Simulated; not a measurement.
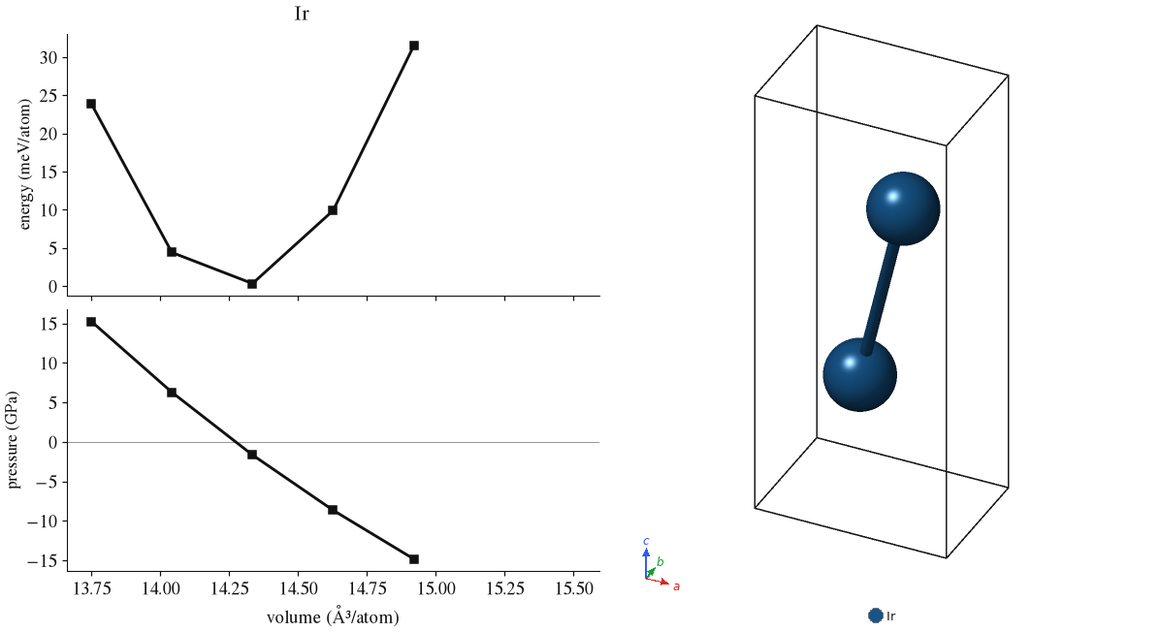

Plotted: energy and pressure against volume for Ir, space group P6_3/mmc (No. 194). The conventional cell is drawn beside the plot.

Cell as given: a = 2.751 Å, b = 2.751 Å, c = 4.462 Å, α = 90.00°, β = 90.00°, γ = 120.00°; 2 atoms.

Calculation: plane-wave DFT, no spin polarisation; energies at scaled volumes of the given cell, shape and fractions fixed, counted from the fit's minimum, third-order Birch-Murnaghan fit. Level: r2SCAN.

```json
{"setting": "k mesh", "value": "11×11×6"}
{"setting": "occupations", "value": "Fermi–Dirac"}
{"setting": "smearing width", "value": "0.05 eV"}
{"setting": "potentials", "value": "built-in PAW"}
{"setting": "wave cutoff", "value": "500 eV"}
{"setting": "density cutoff", "value": "2000 eV"}
```

The points at volume 15.21 Å³/atom and 15.50 Å³/atom are left out of the plot. What values does the calculation give there?

```tsv
volume (Å³/atom)	energy (meV/atom)	pressure (GPa)
15.21	64	-20.25
15.50	105	-25.01
```

Keep in mind: the atomic fractions, and in a volume scan the shape, are frozen while scaling, which makes layered, chain and framework solids too stiff.

Time and hardware: the r2SCAN equation of state behind this (2 atoms in its input) took 21 s of wall time on 2 threads of Intel Xeon Platinum 8488C (Sapphire Rapids). The host was shared with other jobs. The program was a development build.
